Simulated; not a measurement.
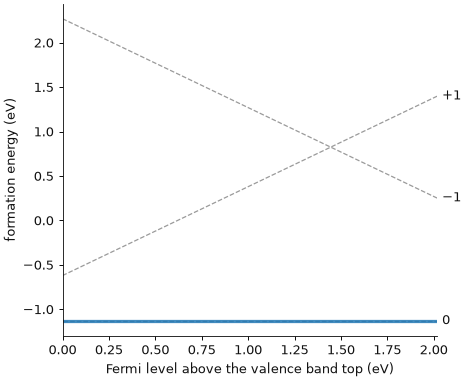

Formation energy of each charge state against the Fermi level for substitution (removed Zn, added Mg) in ZnS. The thick line follows the lowest charge state; the axis spans the host's computed gap.

Of the charges run, 0 is the lowest at every Fermi level in the gap, so no transition level between them lies inside it. Of the charges run, the lowest is 0 at the valence band top, 0 at mid-gap and 0 at the conduction band bottom, 2.02 eV higher. With the Fermi level at mid-gap the formation energy is −1.1 eV against the elements' standard states.

Calculation: charge states of a point defect in a periodic supercell, each relaxed, energies over the elements' standard states with the Fermi level at the host's valence band top, point-charge and potential alignment terms added, no band filling term, levels over that top; plane waves with PAW datasets; energies extrapolated to zero smearing. Level: PBE, allowed.

- host atoms in supercell: 32
- wave cutoff: 420 eV
- k mesh: 2×2×2
- occupations: Gaussian
- smearing width: 0.01 eV
- k shift: (0.5, 0.5, 0.5) (mesh steps)
- start displacement: 0 Å
- defect kind: substitution
- removed element: Zn
- added element: Mg
- defect place: (0, 0, 0) (fraction of the host cell vector)
- host gap: 2.018 eV
- static dielectric xx yy zz: (9.37, 9.37, 9.37)

Cell as given: a = 3.848 Å, b = 3.848 Å, c = 3.848 Å, α = 60.00°, β = 60.00°, γ = 60.00°; 2 atoms.

Keep in mind: charged cell in a neutralising background; coarse k mesh; fractional moment from partly filled bands; narrow smearing for a metal; potential alignment in doubt; small supercell; symmetry that the supercell leaves at the site kept.

Wall times with 32 atoms in the input: PBE single point, 16 s; PBE relaxation (3 runs), 51 to 87 s each. They ran on 4 threads of Arm Neoverse V1. Launch command: `dft run input.yaml --threads 4 --pin off --max-ram 6144MiB --backend cpu --events-out ev --progress --plain --runs-dir out`. The times give a sense of scale, and aren't a controlled comparison. The machines were shared, and the program was a development build.
